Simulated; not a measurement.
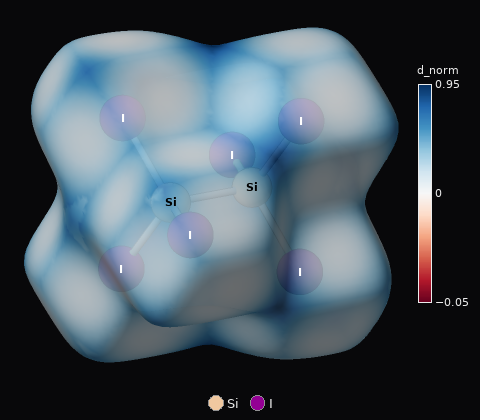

Hirshfeld surface computed for the Si₂I₆ molecule in SiI₃ (R-3, No. 148), coloured by d_norm.

The surface is where the fragment's share of the procrystal density (the sum of the densities of spherically averaged neutral Hartree-Fock atoms) equals one half. d_i and d_e are the distances from the surface to the nearest nucleus inside and outside; d_norm adds both, each measured against its van der Waals radius (Alvarez: Si 2.19 Å, I 2.04 Å), so red marks contacts shorter than the sum of radii, white equal and blue longer. From Rb on the atoms have core potentials, so only their outer electrons count.

Origin of the cell: a calculation's input that goes back to an entry of the Crystallography Open Database (an earlier step may have relaxed or displaced it).

```
Si I
1.0
     7.14360    0.00000    0.00000
    -3.57180    6.18654    0.00000
     0.00000    0.00000   22.21299
Si I
6 18
Direct
  0.00000 0.00000 0.05252
  0.66667 0.33333 0.28081
  0.66667 0.33333 0.38585
  0.33333 0.66667 0.61415
  0.33333 0.66667 0.71919
  0.00000 0.00000 0.94748
  0.32029 0.32622 0.08578
  0.67378 0.99407 0.08578
  0.00593 0.67971 0.08578
  0.34638 0.00711 0.24755
  0.99289 0.33926 0.24755
  0.66074 0.65362 0.24755
  0.98696 0.65955 0.41911
  0.34045 0.32740 0.41911
  0.67260 0.01304 0.41911
  0.01304 0.34045 0.58089
  0.65955 0.67260 0.58089
  0.32740 0.98696 0.58089
  0.65362 0.99289 0.75245
  0.00711 0.66074 0.75245
  0.33926 0.34638 0.75245
  0.67971 0.67378 0.91422
  0.32622 0.00593 0.91422
  0.99407 0.32029 0.91422
```

Q: Which contact with the surroundings is the closest relative to the atoms' sizes?

A: I···I at 4.13 Å, 101 % of the sum of the van der Waals radii.

Q: How is the surface shared among contacts (both directions of a pair summed)?

A: I···I 99 %, I···Si 0.9 %.

Q: Give the size and shape of the surface.

A: It encloses about 319 Å³, has an area of about 270 Å² and a globularity of 0.84 (1 for a sphere).

Cost: the PBE+D3(BJ) single point behind this (16 atoms in its input) took 3.2 s of wall time on 4 threads of Intel Xeon Platinum 8259CL (Skylake/Cascade Lake), with a peak memory of 0.85 GiB. Launch command: `dft run input.yaml --threads 4 --pin off --max-ram 5120MiB --backend cpu --events-out ev --progress --plain --runs-dir out`. The host was shared with other jobs. The program was a development build.
